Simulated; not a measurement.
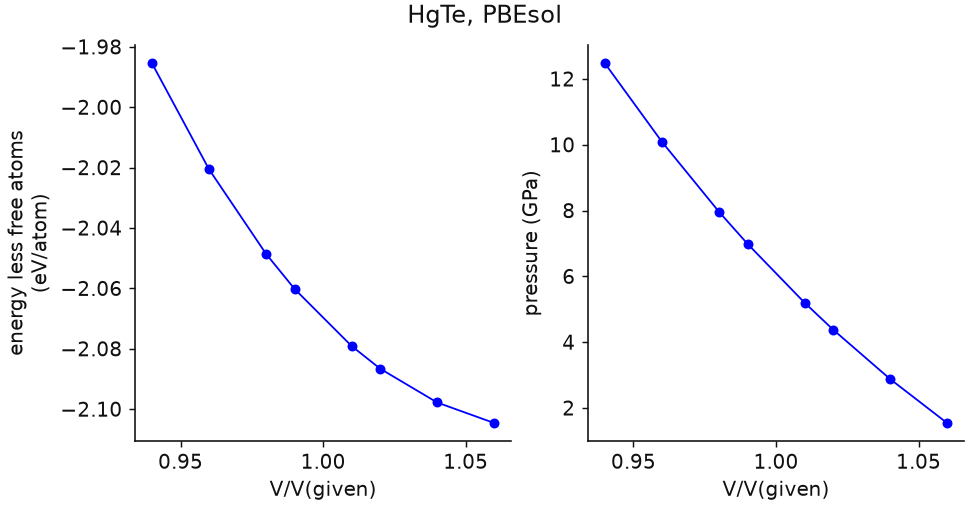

The picture above shows the energy less free atoms and pressure against V/V(given) for HgTe, space group Fm-3m (No. 225).

Structure:
```
Hg Te
1.0
     0.00000    2.92150    2.92150
     2.92150    0.00000    2.92150
     2.92150    2.92150    0.00000
Hg Te
1 1
Direct
  0.00000 0.00000 0.00000
  0.50000 0.50000 0.50000
```

How it was computed, with an electronic-structure code: periodic Kohn-Sham DFT of a crystal at fixed atoms, scaled to the stated factor times the given cell; pressure positive in compression, energy less spherical unpolarised free atoms. Level: PBEsol, no spin-orbit coupling.

method all-electron LAPW; relativity scalar; k mesh 12×12×12; occupations Fermi–Dirac; smearing width 0.08 eV; basis error target 1 (meV/atom); nucleus Gaussian.

V(given) is 24.94 Å³/atom.

The numbers behind the figure:

| V/V(given) | energy less free atoms (eV/atom) | pressure (GPa) |
| --- | --- | --- |
| 0.94 | −1.9855 | 12.5 |
| 0.96 | −2.0206 | 10.1 |
| 0.98 | −2.0486 | 8.0 |
| 0.99 | −2.0602 | 7.0 |
| 1.01 | −2.0791 | 5.2 |
| 1.02 | −2.0866 | 4.4 |
| 1.04 | −2.0978 | 2.9 |
| 1.06 | −2.1046 | 1.5 |

Limits of the calculation: no spin-orbit coupling on heavy atoms; the volumes run don't bracket the minimum of the energy, so any equilibrium value is extrapolated.

Run times: 8 timed runs behind this (inputs of 2 atoms) needed 32 to 39 s of wall time each (median 34 s), on one thread of Arm Neoverse V1. Launch command: `dft run input.yaml --threads 1 --pin off --max-ram 3072MiB --backend cpu --events-out ev --progress --plain --runs-dir out`. The hosts were shared, and the program was a development build.
